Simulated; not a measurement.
Read the following structure.

```xyz
4
Lattice="4.1657 0.0000 0.0000 -2.0829 3.6076 0.0000 0.0000 0.0000 7.1824" Properties=species:S:1:pos:R:3 pbc="T T T"
In    2.0829    1.2025    3.6256
In    0.0000    2.4051    0.0344
As    2.0829    1.2025    6.2538
As    0.0000    2.4051    2.6626
```

**Summarise the structure in words.**

It has the composition InAs. The symmetry is that of P6_3mc (No. 186), on a primitive hexagonal lattice. It belongs to the family called wurtzite. The cell has 4 atoms, namely 2 In, 2 As. The polyhedra are InAs4 tetrahedra; they share corners. Each In atom has four As in a tetrahedral arrangement at 2.59 to 2.63 Å around it. Each As atom has four In in a tetrahedral arrangement at 2.59 to 2.63 Å around it. The bonds build a three-dimensional framework.

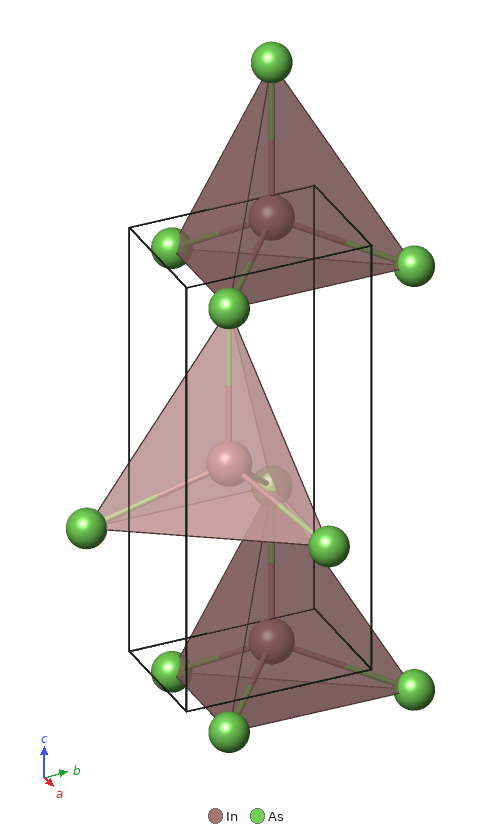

The crystal in a polyhedral representation, seen slightly off an axis. The edges of the conventional unit cell are marked. A few atoms beyond the faces are included. Colours: indium brown, arsenic green.

It goes back to a structure listed in the Materials Project. It was relaxed with the program, DFT PBEsol, scalar-relativistic, plane waves, PAW under a constraint or pressure on the cell, so some stress remains.

The PBEsol cell relaxation behind this (4 atoms in its input) took 2.7 min of wall time on one thread of Arm Neoverse V1, with a peak memory of 0.54 GiB. Launch command: `dft run input.yaml --threads 1 --pin off --max-ram 2560MiB --backend cpu --events-out ev --progress --plain --runs-dir out`. The host was shared, and the program was a development build.
